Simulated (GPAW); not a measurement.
Single-point calculation, with input and output: TaAgO$_{3}$

TaAgO$_{3}$ (R3c, 10 atoms in the cell), computed with GLLB-SC model potential, plane waves, PAW (GPAW 26.7.0).

The structure derives from an entry of the Crystallography Open Database. The run did not end well. The geometry comes from this level: r2SCAN. Figures and captions count atoms from 1; the log counts them from 0 in places.

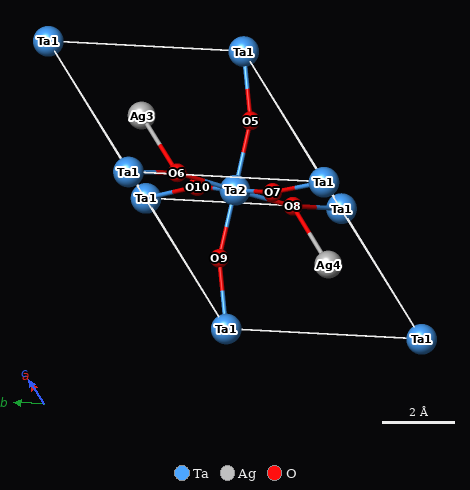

Fig. 1: The structure (ball-and-stick view of the reduced cell, seen at an oblique angle; atoms are numbered from 1 in the order of the input).

### The input
```python
import json
from ase import Atoms
from gpaw import GPAW, PW, FermiDirac

atoms = Atoms(['Ta', 'Ta', 'Ag', 'Ag', 'O', 'O', 'O', 'O', 'O', 'O'],
              cell=[[2.76114, 1.594145, 4.587425], [-2.76114, 1.594145, 4.587425], [0.0, -3.18829, 4.587425]],
              scaled_positions=[[-0.001103, -0.001103, -0.001103], [0.498897, 0.498897, 0.498897], [0.249721, 0.249721, 0.249721], [0.749721, 0.749721, 0.749721], [0.80882, 0.693112, 0.251649], [0.251649, 0.80882, 0.693112], [0.693112, 0.251649, 0.80882], [0.751649, 0.193112, 0.30882], [0.193112, 0.30882, 0.751649], [0.30882, 0.751649, 0.193112]],
              pbc=True)
calc = GPAW(mode=PW(400), xc='GLLBSC', kpts={'size': (4, 4, 4), 'gamma': True},
            occupations=FermiDirac(0.02), maxiter=100, legacy_gpaw=True, txt='gpaw.txt')
atoms.calc = calc
res = {'energy': atoms.get_potential_energy(force_consistent=True)}
res['electrons'] = calc.get_number_of_electrons()
res['k'] = calc.get_ibz_k_points().tolist()
res['levels'] = [calc.get_eigenvalues(kpt=i).tolist() for i in range(len(res['k']))]
points = [[0.0, 0.0, 0.0], [-0.5, -0.5, -0.5], [-0.5, -0.247172, -0.752828], [-0.247172, 0.247172, -0.5], [0.0, 0.0, -0.5], [0.0, 0.373586, -0.373586], [-0.373586, 0.0, -0.626414], [-0.5, 0.0, -0.5], [0.15625, 0.15625, -0.375], [0.0, 0.5, 0.5]]
bands = calc.fixed_density(kpts=points, symmetry='off', nbands=round(res['electrons']) // 2 + 6, convergence={'bands': -2}, txt='bands.txt')
res['points'] = [bands.get_eigenvalues(kpt=i).tolist() for i in range(len(points))]
homo, lumo = bands.get_homo_lumo()
potential = calc.hamiltonian.xc.response.calculate_discontinuity_potential(homo, lumo)
res['discontinuity'] = bands.hamiltonian.xc.response.calculate_discontinuity(potential)
json.dump(res, open('results.json', 'w'))
print('free energy (eV):', round(res['energy'], 5))
```

Run as:
```bash
python run.py
```

### Log
```
___ ___ ___ _ _ _
 |   |   |_  | | | |
 | | | | | . | | | |
 |__ |  _|___|_____|  26.7.0
 |___|_|

OpenMP: False

Versions:

Paths:

Git-hashes:

OMP_NUM_THREADS: 1

Input parameters:
  kpts: {gamma: True,
         size: (4, 4, 4)}
  maxiter: 100
  mode: {ecut: 400.0,
         name: pw}
  occupations: {fixmagmom: False,
                name: fermi-dirac,
                width: 0.02}
  xc: GLLBSC

System changes: positions, numbers, cell, pbc, initial_charges, initial_magmoms

Initialize ...

species:
  Ta:
    name:    Tantalum
    id:
    Z:       73.0
    valence: 13
    core:    60
    charge:  0.0  # [|e|]
    compensation charges:
      type: gauss
      rc: 0.42  # [Å]
      lmax: 2
    cutoffs:
      filter: 2.36  # [Å]
      core: 3.32  # [Å]
    projectors
    | kind |    occ | energy [eV] | rcut [Å] |
    |------|--------|-------------|----------|
    |   5s |  2.000 |     -74.119 |    1.365 |
    |   6s |  2.000 |      -6.720 |    1.365 |
    |   5p |  6.000 |     -40.460 |    1.349 |
    |   6p |  0.000 |      -2.162 |    1.349 |
    |   5d |  3.000 |      -4.595 |    1.307 |
    |    d |        |      22.616 |    1.307 |

    Using partial waves for Ta as LCAO basis

  Ag:
    name:    Silver
    id:
    Z:       47.0
    valence: 17
    core:    30
    charge:  0.0  # [|e|]
    compensation charges:
      type: gauss
      rc: 0.40  # [Å]
      lmax: 2
    cutoffs:
      filter: 2.35  # [Å]
      core: 2.19  # [Å]
    projectors
    | kind |    occ | energy [eV] | rcut [Å] |
    |------|--------|-------------|----------|
    |   5s |  1.000 |      -6.187 |    1.286 |
    |   4p |  6.000 |     -60.965 |    1.328 |
    |   5p |  0.000 |      -1.933 |    1.328 |
    |   4d | 10.000 |      -9.899 |    1.180 |
    |    s |        |      21.024 |    1.286 |
    |    d |        |      17.313 |    1.180 |

    Using partial waves for Ag as LCAO basis

  O:
    name:    Oxygen
    id:
    Z:       8.0
    valence: 6
    core:    2
    charge:  0.0  # [|e|]
    compensation charges:
      type: gauss
      rc: 0.21  # [Å]
      lmax: 2
    cutoffs:
      filter: 1.17  # [Å]
      core: 0.83  # [Å]
    projectors
    | kind |    occ | energy [eV] | rcut [Å] |
    |------|--------|-------------|----------|
    |   2s |  2.000 |     -28.986 |    0.688 |
    |   2p |  4.000 |     -13.358 |    0.598 |
    |    s |        |      -1.774 |    0.688 |
    |    p |        |      13.853 |    0.598 |
    |    d |        |       0.000 |    0.619 |

    Using partial waves for O as LCAO basis

Reference energy: -1149354.784725  # eV

Spin-paired calculation

Convergence criteria:
 Maximum [total energy] change in last 3 cyles: 0.0005 eV / valence electron
 Maximum integral of absolute [dens]ity change: 0.0001 electrons / valence electron
 Maximum integral of absolute [eigenst]ate change: 4e-08 eV^2 / valence electron
 Maximum number of scf [iter]ations: 100
 (Square brackets indicate name in SCF output, whereas a 'c' in
 the SCF output indicates the quantity has converged.)

Symmetries present (total): 1

  ( 1  0  0)
  ( 0  1  0)
  ( 0  0  1)

64 k-points: 4 x 4 x 4 Monkhorst-Pack grid + [1/8,1/8,1/8]
36 k-points in the irreducible part of the Brillouin zone
       k-points in crystal coordinates                weights
   0:     0.00000000    0.00000000    0.00000000          1/64
   1:     0.00000000    0.00000000    0.25000000          2/64
   2:     0.00000000    0.00000000    0.50000000          1/64
   3:     0.00000000    0.25000000   -0.25000000          2/64
   4:     0.00000000    0.25000000    0.00000000          2/64
   5:     0.00000000    0.25000000    0.25000000          2/64
   6:     0.00000000    0.25000000    0.50000000          2/64
   7:     0.00000000    0.50000000    0.00000000          1/64
   8:     0.00000000    0.50000000    0.25000000          2/64
   9:     0.00000000    0.50000000    0.50000000          1/64
          ...
  35:     0.50000000    0.50000000    0.50000000          1/64

Wave functions: Plane wave expansion
  Cutoff energy: 400.000 eV
  Number of coefficients (min, max): 2163, 2222
  Pulay-stress correction: 0.000000 eV/Ang^3 (de/decut=0.000000)
  Using FFTW library
  ScaLapack parameters: grid=1x1, blocksize=None
  Wavefunction extrapolation:
    Improved wavefunction reuse through dual PAW basis

Occupation numbers: Fermi-Dirac:
  width: 0.0200  # eV

Eigensolver
   Davidson(niter=2)

Densities:
  Coarse grid: 27*27*27 grid
  Fine grid: 54*54*54 grid
  Total Charge: 0.000000

Density mixing:
  Method: separate
  Backend: msr1
  Linear mixing parameter: 0.05
  old densities: 10
  Width of damping distribution: 1.1
  Damping of long wavelength oscillations: 20

Hamiltonian:
  XC and Coulomb potentials evaluated on a 54*54*54 grid
  Using the GLLBSC Exchange-Correlation functional
  External potential:
    NoExternalPotential

XC parameters: GLLBSC functional being used consists of
  -----------------------------------------------------------------------
  | Weight | Module     | Description                                   |
  -----------------------------------------------------------------------
  |  1.000 | SCREENING  | GGA_X_PBE_SOL with 2 nearest neighbor stencil |
  |  1.000 | RESPONSE   | eps=0.0500 eV                                 |
  |  1.000 | XC         | GGA_C_PBE_SOL with 2 nearest neighbor stencil |
  -----------------------------------------------------------------------

Memory estimate:
  Process memory now: 119.84 MiB
  Calculator: 114.41 MiB
    Density: 10.43 MiB
      Arrays: 3.90 MiB
      Localized functions: 3.52 MiB
      Mixer: 3.00 MiB
    Hamiltonian: 2.65 MiB
      Arrays: 2.55 MiB
      XC: 0.00 MiB
      Poisson: 0.00 MiB
      vbar: 0.10 MiB
    Wavefunctions: 101.34 MiB
      Arrays psit_nG: 75.68 MiB
      Eigensolver: 2.86 MiB
      Projections: 5.11 MiB
      Projectors: 15.72 MiB
      PW-descriptor: 1.97 MiB

Total number of cores used: 1

Number of atoms: 10
Number of atomic orbitals: 74
Number of bands in calculation: 62
Number of valence electrons: 96
Bands to converge: occupied

... initialized

Initializing position-dependent things.

Density initialized from atomic densities
Creating initial wave functions:
  62 bands from LCAO basis set

           Ag
             O

        O     O
           Ta
         O     O
          O

           Ag

           Ta

Atomic positions and initial magnetic moments

Positions:
   0 Ta     0.000000   -0.000000   -0.015180    ( 0.0000,  0.0000,  0.0000)
   1 Ta     0.000000    0.000000    6.865958    ( 0.0000,  0.0000,  0.0000)
   2 Ag    -0.000000   -0.000000    3.436729    ( 0.0000,  0.0000,  0.0000)
   3 Ag    -0.000000   -0.000000   10.317867    ( 0.0000,  0.0000,  0.0000)
   4 O      0.319486    1.591967    8.044421    ( 0.0000,  0.0000,  0.0000)
   5 O     -1.538427   -0.519301    8.044421    ( 0.0000,  0.0000,  0.0000)
   6 O      1.218941   -1.072667    8.044421    ( 0.0000,  0.0000,  0.0000)
   7 O      1.542199    0.521478    5.750709    ( 0.0000,  0.0000,  0.0000)
   8 O     -0.319486   -1.596323    5.750709    ( 0.0000,  0.0000,  0.0000)
   9 O     -1.222713    1.074844    5.750709    ( 0.0000,  0.0000,  0.0000)

Unit cell:
           periodic     x           y           z      points  spacing
  1. axis:    yes    2.761140    1.594145    4.587425    27     0.1673
  2. axis:    yes   -2.761140    1.594145    4.587425    27     0.1673
  3. axis:    yes    0.000000   -3.188290    4.587425    27     0.1673

  Lengths:   5.586561   5.586561   5.586561
  Angles:   59.240199  59.240199  59.240197

Effective grid spacing dv^(1/3) = 0.1833

iter:   1   -95.500001
iter:   2   -85.766624   -0.83  -0.98
iter:   3   -73.007684   -0.42  -1.03
iter:   4   -67.001780   -0.51  -1.36
iter:   5   -74.839981   -0.74  -1.61
iter:   6   -66.527195   -1.14  -1.53
iter:   7   -66.026653   -1.38  -2.18
iter:   8   -67.128272   -2.44  -2.10
iter:   9   -67.248597   -3.08  -2.91
iter:  10   -66.951445   -3.53  -2.83
iter:  11   -66.998314   -4.77  -3.16
iter:  12   -67.024234   -5.42  -3.50
iter:  13   -67.024853c  -5.77  -3.88
iter:  14   -67.024662c  -6.85  -4.37c
iter:  15   -67.023436c  -7.52c -4.63c

Converged after 15 iterations.

Dipole moment: (0.000012, -0.000003, 0.431899) |e|*Ang

Energy contributions relative to reference atoms: (reference = -1149354.784725)

Kinetic:        +46.281372
Potential:      -44.375669
External:        +0.000000
XC:             -68.853879
Entropy (-ST):   +0.000000
Local:           -0.075261
SIC:             +0.000000
--------------------------
Free energy:    -67.023436
Extrapolated:   -67.023436

GLLBSC response reference energy: 3.34345 eV (from HOMO)

Showing only first 2 kpts
 Kpt  Band  Eigenvalues  Occupancy
  0    46      3.33307    2.00000
  0    47      3.33308    2.00000
  0    48      6.22238    0.00000
  0    49      6.94819    0.00000

  1    46      3.21529    2.00000
  1    47      3.34026    2.00000
  1    48      6.92917    0.00000
  1    49      7.41813    0.00000

Fermi level: 5.03007

Gap: 2.879 eV
Transition (v -> c):
  (s=0, k=10, n=47, [0.25, -0.25, -0.25]) -> (s=0, k=0, n=48, [0.00, 0.00, 0.00])
Direct/indirect transitions are different
Direct gap: 2.889 eV
Transition at: (s=0, k=0, n=47, [0.00, 0.00, 0.00])
```

### What the run reported

| quantity | value |
| --- | --- |
| outcome | stopped at the time limit |
| space group (tolerance 0.01 Å) | R3c (161) |
| hardware | 1 thread of Arm Neoverse V1, 24 GiB of memory available, shared host |
| wall time | 4 min |
| peak memory | 0.39 GiB |

### Diagnosis

The run was cut off by its time limit, so the output is incomplete.
